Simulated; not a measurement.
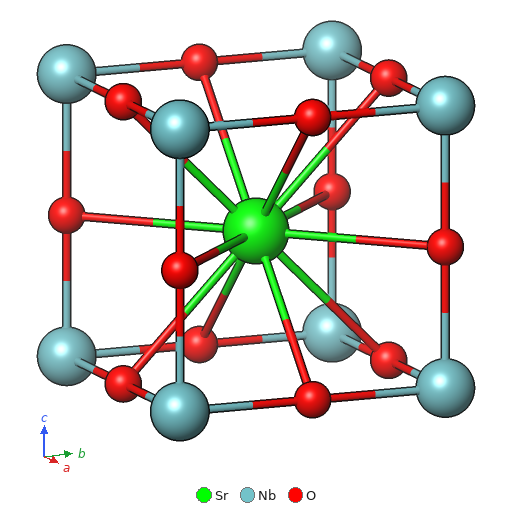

System: SrNbO₃, space group Pm-3m (No. 221). The picture shows the conventional cell.

Structure:
```cif
data_structure
_symmetry_space_group_name_H-M 'P 1'
_symmetry_Int_Tables_number 1
_cell_length_a 4.0620
_cell_length_b 4.0620
_cell_length_c 4.0620
_cell_angle_alpha 90.000
_cell_angle_beta 90.000
_cell_angle_gamma 90.000
_cell_volume 67.02
loop_
_atom_site_label
_atom_site_type_symbol
_atom_site_fract_x
_atom_site_fract_y
_atom_site_fract_z
_atom_site_occupancy
Sr1 Sr 0.50000 0.50000 0.50000 1
Nb1 Nb 0.00000 0.00000 0.00000 1
O1 O 0.00000 0.50000 0.00000 1
O2 O 0.00000 0.00000 0.50000 1
O3 O 0.50000 0.00000 0.00000 1
```

One of the inputs:
```
crystal:
  lattice:
    - [4.0210157066, 0.0, 0.0]
    - [0.0, 4.0210157066, 0.0]
    - [0.0, 0.0, 4.0210157066]
  atoms:
    - { symbol: Sr, position: [0.5, 0.5, 0.5] }
    - { symbol: Nb, position: [0.0, 0.0, 0.0] }
    - { symbol: O, position: [0.0, 0.5, 0.0] }
    - { symbol: O, position: [0.0, 0.0, 0.5] }
    - { symbol: O, position: [0.5, 0.0, 0.0] }
basis:
  ecutwfc: 420
kpoints:
  mp_grid: { grid: [10, 10, 10] }
hamiltonian:
  xc: pbe
scf:
  occupations: { method: gaussian, width: 0.1 }
output:
  forces: true
  stress: true
  eigenvalues: true
```

Run as:
```bash
dft run input.yaml --threads 1 --pin off --max-ram 2560MiB --backend cpu --events-out ev --progress --plain --runs-dir out
```

Method: third-order Birch-Murnaghan fit to density functional energies at scaled volumes of the given relaxed cell, shape and atoms relaxed at each volume (as far as symmetry leaves them free); energies count from the fitted minimum; plane waves with PAW datasets, Γ-centred k mesh. Level: PBE, no spin polarisation.

| setting | value |
| --- | --- |
| wave cutoff | 420 eV |
| k mesh | 10×10×10 |
| occupations | Gaussian |
| smearing width | 0.1 eV |

What does the calculation give for the energy above the minimum against volume? The volume takes the values 11.796, 12.199, 12.601, 13.003, 13.405, 13.807, 14.209, 14.745 Å³/atom.

A third-order Birch–Murnaghan fit gives V0 = 13.40 Å³/atom, B0 = 173 GPa and B′ = 4.4. The energy above the minimum is 130.7 meV/atom at volume 11.796 Å³/atom and 61.4 meV/atom at 14.745 Å³/atom; the lowest computed point is at volume 13.405 Å³/atom (0.0 meV/atom). The solid is metallic at every point.

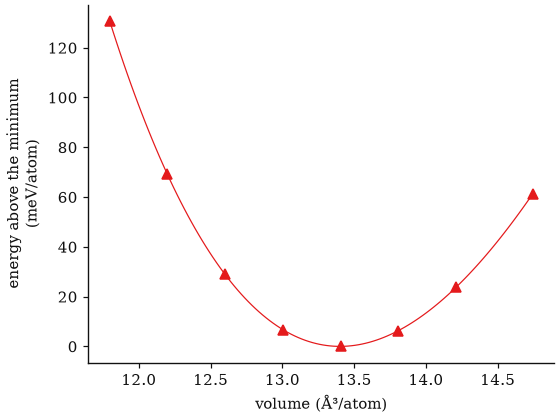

Keep in mind: no spin polarisation, a magnetic state may lie lower.

Wall times with 5 atoms in the input, where recorded: PBE single point (7 runs), 4.2 to 5 s each; PBE cell relaxation, 20 s. They ran on one thread of Arm Neoverse V2. This isn't a like-for-like benchmark. The hosts were shared with other jobs. The program was a development build.
